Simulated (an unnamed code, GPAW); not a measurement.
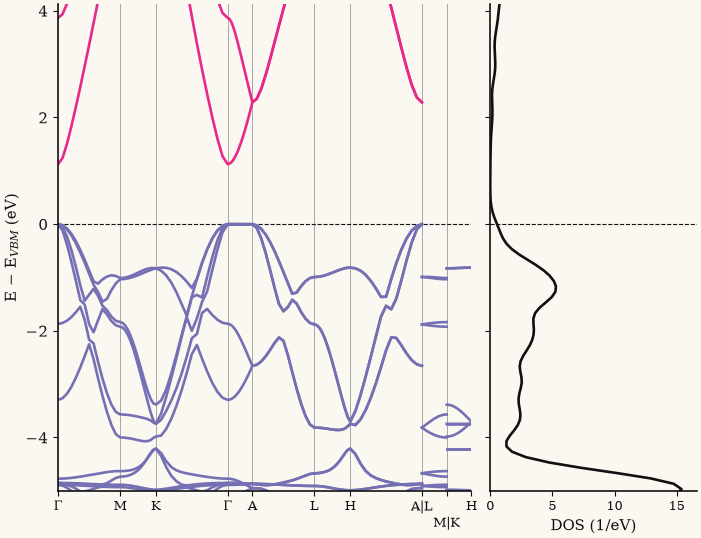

Band structure and density of states. Energies are counted from the top of the valence band. The DOS curve is built from the levels of the k mesh with Gaussians 0.55 eV wide, which also blur the band edges; ripples of that width can come from the mesh.

Q: Which system does the plot belong to?
A. TiTa, space group Cmmm (No. 65), 2 atoms in the primitive cell (a = 2.82 Å, b = 2.82 Å, c = 4.68 Å, α = 90.00°, β = 90.00°, γ = 109.20°); PBEsol
B. rocksalt AgCl, space group Fm-3m (No. 225), 2 atoms in the primitive cell (cubic a = 5.470 Å); PBEsol+U
C. ZnO, space group P6_3/mmc (No. 194), 4 atoms in the cell (a = 3.288 Å, c = 7.130 Å (hexagonal axes)); r2SCAN

A: C. The bands leave a gap. The gap along this path is 1.12 eV and direct: both edges lie at Γ. Two bands meet at the valence-band top at Γ: it is doubly degenerate (spin aside). The next level lies only 0.01 eV lower. The direct gaps are 1.12 eV at Γ and 2.29 eV at A. A hexagonal (primitive) lattice: the path Γ–M–K–Γ–A–L–H–A|L–M|K–H runs through the special points of its Brillouin zone.

Level of theory: r2SCAN, unnamed-code PAW, no spin polarisation, no spin-orbit coupling, 9×9×4 k mesh, 500 eV cutoff, Fermi-Dirac smearing of 0.05 eV; code unnamed.

The PAW data sets were made with another functional. LDA, GGA and most meta-GGA functionals understate gaps. The cell is at −4 GPa in this functional. The usual form of ZnO is wurtzite.

Wall time of the runs: PBEsol band structure in the unnamed code (2 atoms), 6 s on 2 threads of Intel Xeon at 2.5 GHz (Skylake/Cascade Lake); r2SCAN band structure in the unnamed code (4 atoms), 17 s on one thread of Intel Xeon at 2.3 GHz. Each time covers all that its run computed. The hosts were shared with other jobs. The unnamed code was a development build.
